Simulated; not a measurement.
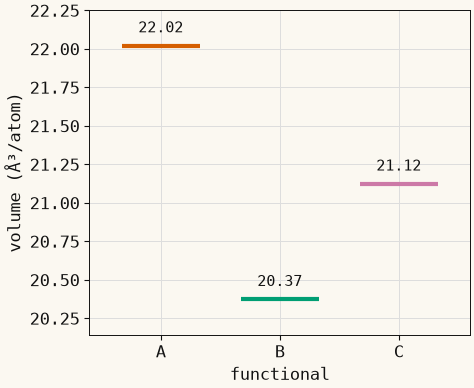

The picture above shows the volume by functional for BiAu₂, space group Fd-3m (No. 227). The labels are replaced by letters. In alphabetical order the cases are: LDA; PBE; PBE+D3(BJ).

Cell as given: a = 5.616 Å, b = 5.616 Å, c = 5.616 Å, α = 60.00°, β = 60.00°, γ = 60.00°; 6 atoms.

How it was computed, with an electronic-structure code: volume and cell lengths of one structure relaxed by several density functionals; plane waves with PAW datasets, Γ-centred k mesh. All runs: no spin polarisation.

```
       setting     value
   occupations  Gaussian
smearing width    0.1 eV
```

The space group named is that of the starting cell.

Which letter stands for which functional?

A: PBE (22.0 Å³/atom); B: LDA (20.4 Å³/atom); C: PBE+D3(BJ) (21.1 Å³/atom).

Timing: 3 of the runs behind this (inputs of 6 atoms) took 38 to 88 s of wall time each, on 1 to 2 threads of Arm Neoverse V1 or Arm Neoverse V2. The hosts were shared, and the program was a development build.
